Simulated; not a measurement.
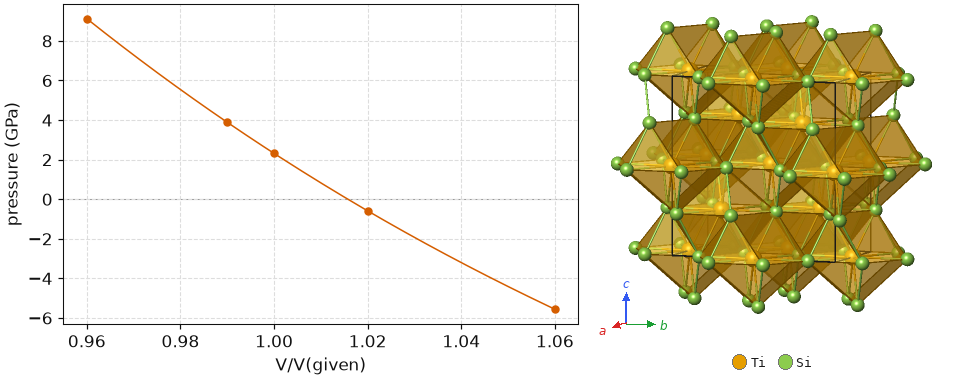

The figure shows the pressure against V/V(given) for TiSi₂, space group Fddd (No. 70). The conventional cell is drawn beside the plot.

The given structure:
```cif
data_structure
_symmetry_space_group_name_H-M 'P 1'
_symmetry_Int_Tables_number 1
_cell_length_a 5.9261
_cell_length_b 4.8842
_cell_length_c 4.7595
_cell_angle_alpha 75.818
_cell_angle_beta 53.042
_cell_angle_gamma 51.140
_cell_volume 83.76
loop_
_atom_site_label
_atom_site_type_symbol
_atom_site_fract_x
_atom_site_fract_y
_atom_site_fract_z
_atom_site_occupancy
Ti1 Ti 0.75000 0.75000 0.75000 1
Ti2 Ti 0.50000 0.50000 0.50000 1
Si1 Si 0.08300 0.41700 0.08300 1
Si2 Si 0.41700 0.08300 0.41700 1
Si3 Si 0.16700 0.83300 0.16700 1
Si4 Si 0.83300 0.16700 0.83300 1
```

Calculation: periodic Kohn-Sham DFT of a crystal at fixed atoms, scaled to the stated factor times the given cell; pressure positive in compression. Level: PBE.

- method: all-electron PAW
- relativity: scalar
- k mesh: 8×8×8
- occupations: Fermi–Dirac
- smearing width: 0.08 eV
- nucleus: Gaussian

V(given) is 13.96 Å³/atom.

From this curve and the settings, what does the calculation give for the largest field gradient Vzz at the same points?

The largest field gradient Vzz rises from −3.424 1e21 V/m² at V/V(given) 0.96 to −3.381 1e21 V/m² at 1.06.

```
V/V(given)  largest field gradient Vzz (1e21 V/m²)
      0.96                                  -3.424
      0.99                                  -3.410
      1.00                                  -3.405
      1.02                                  -3.397
      1.06                                  -3.381
```

Keep in mind: no gap: field gradients move with the k mesh; shape and atomic fractions are frozen while scaling, which makes layered, chain and framework solids too stiff.

Cost: 5 timed runs behind this (inputs of 6 atoms) needed 8.8 to 21 s of wall time each (median 11 s), on 2 threads of Intel Xeon 6975P-C (Granite Rapids). Launch command: `dft run input.yaml --threads 2 --pin off --max-ram 6144MiB --backend cpu --events-out ev --progress --plain --runs-dir out`. The hosts were shared, and the program was a development build.
